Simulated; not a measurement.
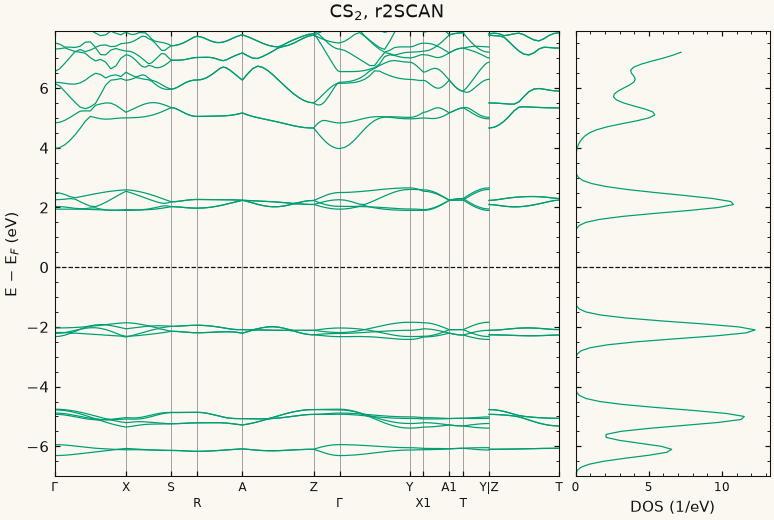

Band structure and density of states. Energies are counted from the Fermi level. The DOS curve is built from the levels of the k mesh with Gaussians 0.55 eV wide, which also blur the band edges; ripples of that width can come from the mesh.

The material is CS₂, space group Cmce (No. 64), 6 atoms in the primitive cell; a = 4.72 Å, b = 4.72 Å, c = 9.85 Å, α = 90.00°, β = 90.00°, γ = 78.79°.

Computed with an electronic-structure code: r2SCAN, built-in PAW, no spin polarisation, no spin-orbit coupling, 6×6×3 k mesh, 500 eV cutoff.

What does the band structure say about the gap?

Answer. A wide-gap semiconductor or insulator. The gap along this path is 3.75 eV and direct: both edges lie at Y. At Γ the lowest conduction band lies only 0.04 eV higher. At X the top valence band lies only 0.02 eV lower.

How much do the top valence band and the lowest conduction band disperse along the path?

Answer. The top valence band spans 0.3 eV and the lowest conduction band 0.3 eV.

How many bands meet at the valence-band top?

Answer. The top valence level at Y is a single band, not degenerate (spin aside).

The PAW data sets were made with another functional. LDA, GGA and most meta-GGA functionals understate gaps. The cell comes from a database of computed structures, and whether it is the stable form of this composition wasn't checked. In reduced coordinates of the cell that was run, X is (0.419, −0.419, 0), S is (0, −0.5, 0), R is (0, −0.5, −0.5), A is (0.419, −0.419, −0.5), Z is (0, 0, −0.5), Y is (−0.5, −0.5, 0), X1 is (−0.419, −0.581, 0), A1 is (−0.419, −0.581, −0.5) and T is (−0.5, −0.5, −0.5).

Cost: a run of the r2SCAN band structure behind this (6 atoms in its input) took 49 s (wall time) on 2 threads of Intel Xeon at 2.7 GHz, with a peak memory of 1.2 GiB. Launch command: `dft run input.yaml --threads 2 --pin off --max-ram 5632MiB --backend cpu --events-out ev --progress --plain --runs-dir out`. The host was shared with other jobs. The program was a development build.
